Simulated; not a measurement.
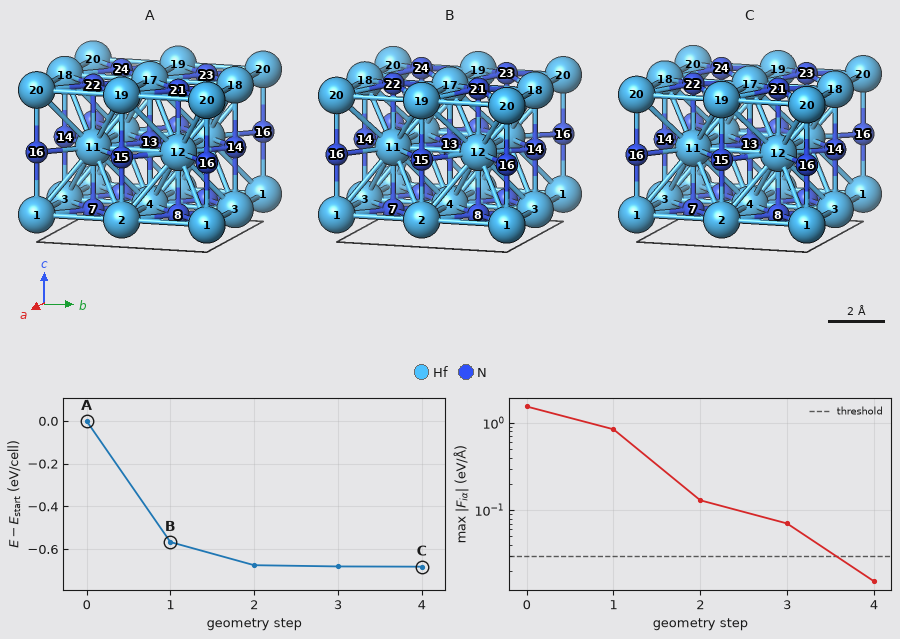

Frames of a constrained relaxation of a slab of composition HfN (cut from the Fm-3m phase), marked on the history of the run. The picture is a ball-and-stick view of the cell of the calculation, outlined in the plane, without the vacuum (origin shifted), seen slightly off an axis.

Case: clean slab, lower planes held. The slab is the (1 0 0) face of HfN. 8 atoms are held fixed.

These are results of an electronic-structure code, DFT PBE, scalar-relativistic, plane waves, PAW, not measurements.

The input:
```yaml
crystal:
  lattice:
    - [6.4315507115, 0.0, 0.0]
    - [0.0, 6.4315507115, 0.0]
    - [0.0, 0.0, 20.5477931216]
  atoms:
    - { symbol: Hf, position: [0.25, 0.25, 0.389336215] }
    - { symbol: Hf, position: [0.25, 0.75, 0.389336215] }
    - { symbol: Hf, position: [0.75, 0.25, 0.389336215] }
    - { symbol: Hf, position: [0.75, 0.75, 0.389336215] }
    - { symbol: "N", position: [0.5, 0.5, 0.389336215] }
    - { symbol: "N", position: [0.5, 0.0, 0.389336215] }
    - { symbol: "N", position: [0.0, 0.5, 0.389336215] }
    - { symbol: "N", position: [0.0, 0.0, 0.389336215] }
    - { symbol: Hf, position: [0.5, 0.5, 0.5] }
    - { symbol: Hf, position: [0.5, 0.0, 0.5] }
    - { symbol: Hf, position: [0.0, 0.5, 0.5] }
    - { symbol: Hf, position: [0.0, 0.0, 0.5] }
    - { symbol: "N", position: [0.75, 0.75, 0.5] }
    - { symbol: "N", position: [0.75, 0.25, 0.5] }
    - { symbol: "N", position: [0.25, 0.75, 0.5] }
    - { symbol: "N", position: [0.25, 0.25, 0.5] }
    - { symbol: Hf, position: [0.75, 0.75, 0.610663785] }
    - { symbol: Hf, position: [0.75, 0.25, 0.610663785] }
    - { symbol: Hf, position: [0.25, 0.75, 0.610663785] }
    - { symbol: Hf, position: [0.25, 0.25, 0.610663785] }
    - { symbol: "N", position: [0.0, 0.0, 0.610663785] }
    - { symbol: "N", position: [0.0, 0.5, 0.610663785] }
    - { symbol: "N", position: [0.5, 0.0, 0.610663785] }
    - { symbol: "N", position: [0.5, 0.5, 0.610663785] }
basis:
  ecutwfc: 420
kpoints:
  mp_grid: { grid: [3, 3, 1] }
hamiltonian:
  xc: pbe
scf:
  occupations: { method: gaussian, width: 0.1 }
output:
  forces: true
  eigenvalues: true
  write_density: true
  write_potential: true
  elf: true
  volumetric_format: npy
relax:
  adjacent_minimum: "off"
  f_tol: 0.03
  max_steps: 70
  constraints: [{ sites: [0, 1, 2, 3, 4, 5, 6, 7] }]
efield:
  axis: 3
  dipole_correction: true
  ramp_width: 0.04
```

Command:
```bash
dft run input.yaml --threads 4 --pin off --max-ram 10240MiB --backend cpu --events-out ev --progress --plain --runs-dir out
```

### What happens along the run?

The largest moves, 0.16 Å, are those of Hf17, Hf18, Hf19 and Hf20. Hf17 goes along the normal (−c). Largest moves by element: Hf 0.16 Å, N 0.09 Å. The lattice vectors keep their values. Some distances before and after: Hf10–Hf17 3.216 → 3.124 Å, Hf1–N16 2.274 → 2.188 Å, Hf10–N23 2.274 → 2.352 Å, N13–Hf17 2.274 → 2.196 Å. Among the angles between lasting bonds that change: Hf17–N21–Hf20 180.0° → 169.5°, Hf12–N21–Hf17 90.0° → 84.7°, Hf9–N13–Hf12 180.0° → 177.3°. The energy falls by 0.682 eV per cell of the calculation in 4 geometry steps. Largest force component left free by the constraints: 1.5 eV/Å at the start, 0.015 eV/Å at the end. From step 0 to 1: Hf atoms move most (0.20 Å), energy −0.566 eV per cell of the calculation. From step 1 to 4: Hf atoms move most (0.04 Å), energy −0.115 eV per cell of the calculation.

```tsv
step	E − E(0), meV/atom	largest force component, eV/Å
0	0.00	1.5461
1	-23.60	0.8465
2	-28.12	0.1297
3	-28.36	0.0703
4	-28.40	0.0153
```

Time and hardware: a run of the PBE relaxation behind this (24 atoms in its input) took 2.2 min (wall time) on 4 threads of Arm Neoverse V1, with a peak memory of 2.4 GiB. The host was shared, and the program was a development build.
